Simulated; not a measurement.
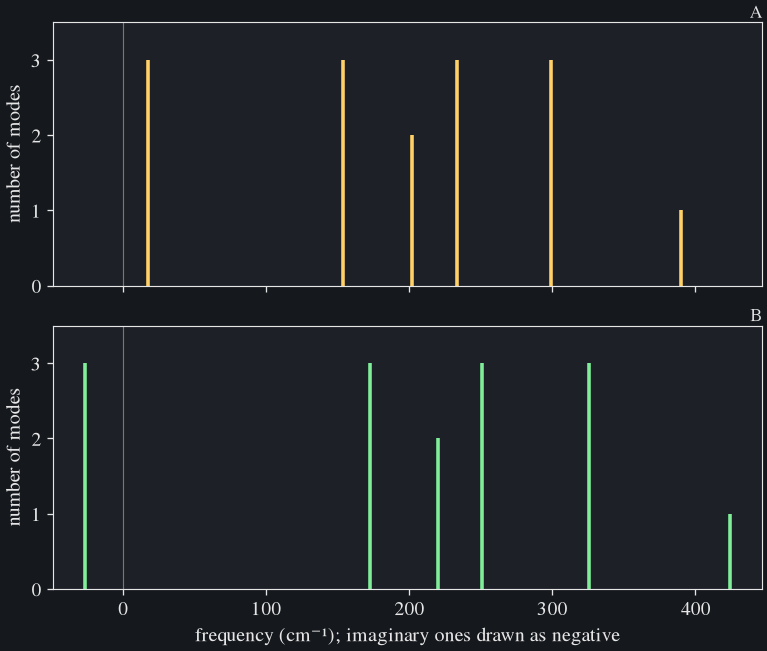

The figure compares two calculations of the zone-centre optical phonon frequencies (the three acoustic modes are left out). The first is for TiCo₂, space group Fd-3m (No. 227).

Structure:
```
CELL_PARAMETERS angstrom
0.00000 3.26892 3.26892
3.26892 0.00000 3.26892
3.26892 3.26892 0.00000
ATOMIC_POSITIONS crystal
Ti 0.50000 0.50000 0.50000
Ti 0.75000 0.75000 0.75000
Co 0.12500 0.12500 0.12500
Co 0.62500 0.12500 0.12500
Co 0.12500 0.12500 0.62500
Co 0.12500 0.62500 0.12500
```

Calculation: harmonic phonon frequencies at the zone centre with atoms at rest in the given cell, without the long-range term of polar modes, the three translations left out, imaginary frequencies are negative; plane waves with PAW datasets, Γ-centred k mesh. Level: LDA, no spin polarisation.

wave cutoff 420 eV; k mesh 10×10×10; occupations Fermi–Dirac; smearing width 0.15 eV; volume relative to the relaxed cell 1.02; phonon method linear response.

In the second, the cell is compressed by 3.9 % in volume, to 11.19 Å³/atom.

**Which of A and B is the second calculation, and what did the change do?**

B. The highest mode rises from 390.1 to 424.3 cm⁻¹ (+8.8 %) and the lowest optical mode goes from 17.6 to 26.5i cm⁻¹. The shift of the highest mode amounts to a Grüneisen parameter of 2.10. The change makes the structure dynamically unstable.

For both, limits of the calculation: metal sensitive to the k mesh; no spin polarisation, a magnetic state may lie lower.

Time and hardware: of two timed runs behind this (LDA phonon), the shorter took 6.3 min of wall time and the longer 7.2 min, on 2 threads of Intel Xeon at 2.5 GHz (Skylake/Cascade Lake). Launch command: `dft run input.yaml --threads 2 --pin off --max-ram 6144MiB --backend cpu --events-out ev --progress --plain --runs-dir out`. The hosts were shared, so the times are rough. The program was a development build.
